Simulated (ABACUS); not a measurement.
# Geometry relaxation of C (part 4 of 4)

Continued. System: C (P6₃/mmc, 4 atoms in the cell). Method: Kohn-Sham DFT of a periodic cell, M06-L, SG15 ONCV 1.2 PBE, no spin polarisation (ABACUS 3.10.1); cutoff 1292.54 eV, 8×8×4 k-mesh, fermi-dirac of 0.05 eV. The structure derives from an entry of the Crystallography Open Database.

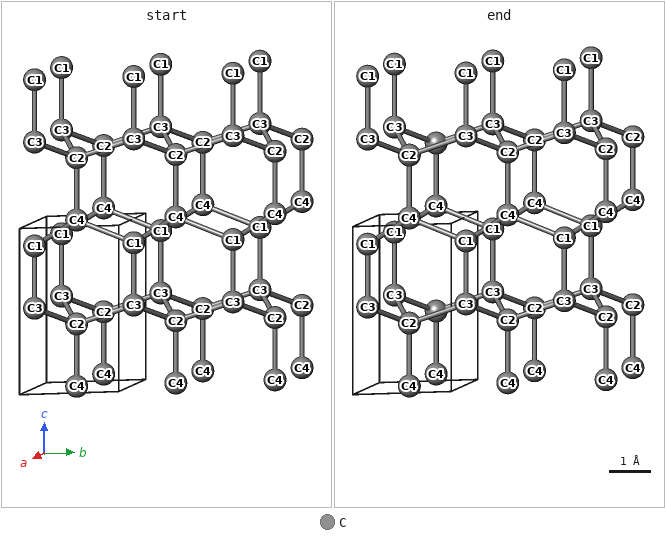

Before (left) and after (right) the relaxation, at one scale (ball-and-stick view of the cell of the calculation, repeated 2 × 3 × 2, seen slightly off an axis). No atom moves by more than 0.005 Å relative to the cell. The volume changes by −0.6 %, with a = b 2.522 → 2.501 Å (−0.8 %), c 4.119 → 4.162 Å (+1.1 %). Distances before and after: C1–C3 1.544 → 1.558 Å, C1–C4 1.544 → 1.535 Å. The space group stays P6_3/mmc (No. 194). The energy falls by 6.1 meV per atom in 6 geometry steps. Largest force component: 0.11 eV/Å at the start, 0.00083 eV/Å at the end. Pressure: −2.50 GPa at the start and 0.00 GPa at the end. (Atoms are counted from 1 in the order of the input.)

This output came from the following input.

### Input
```
INPUT_PARAMETERS
suffix              C
calculation         cell-relax
basis_type          pw
pseudo_dir          ./
symmetry            1
dft_functional      MGGA_X_M06_L+MGGA_C_M06_L
ecutwfc             95
pseudo_rcut         10
nspin               1
nbands              12
ks_solver           dav
smearing_method     fd
smearing_sigma      0.00367493
scf_thr             1e-08
scf_nmax            100
mixing_type         broyden
mixing_beta         0.7
cal_force           1
cal_stress          1
mixing_tau          1
relax_nmax          60
force_thr_ev        0.005
relax_method        cg
out_stru            1
stress_thr          1
kpar                4
```

### File STRU
```
ATOMIC_SPECIES
C 12.0110 C_ONCV_PBE-1.2.upf

LATTICE_CONSTANT
1.8897261246

LATTICE_VECTORS
2.5221000000 0.0000000000 0.0000000000
-1.2610500000 2.1842026709 0.0000000000
0.0000000000 0.0000000000 4.1186000000

ATOMIC_POSITIONS
Direct

C
0.0
4
0.6666666667 0.3333333333 0.9375000000 1 1 1
0.3333333333 0.6666666667 0.4375000000 1 1 1
0.6666666667 0.3333333333 0.5625000000 1 1 1
0.3333333333 0.6666666667 0.0625000000 1 1 1
```

### File KPT
```
K_POINTS
0
Gamma
8 8 4 0 0 0
```

Run as:
```bash
OMP_NUM_THREADS=1 mpirun -np 4 abacus > log
```

### Results in brief

```json
{"quantity": "outcome", "value": "converged"}
{"quantity": "space group (tolerance 0.01 Å)", "value": "P6₃/mmc (194)"}
{"quantity": "electrons treated", "value": "16"}
{"quantity": "free energy", "value": "−618.4366 eV"}
{"quantity": "Fermi energy", "value": "15.762 eV"}
{"quantity": "gap on the k-point mesh", "value": "4.09 eV"}
{"quantity": "pressure", "value": "0.00 GPa"}
{"quantity": "final volume", "value": "22.54 Å³"}
{"quantity": "largest force (length of the vector) at the end", "value": "0.001 eV/Å"}
{"quantity": "final cell", "value": "a = 2.501 Å, b = 2.501 Å, c = 4.162 Å, α = 90.00°, β = 90.00°, γ = 120.00°"}
{"quantity": "hardware", "value": "4 threads of Intel Xeon (Sapphire Rapids), 16 GiB of memory available, shared host"}
```
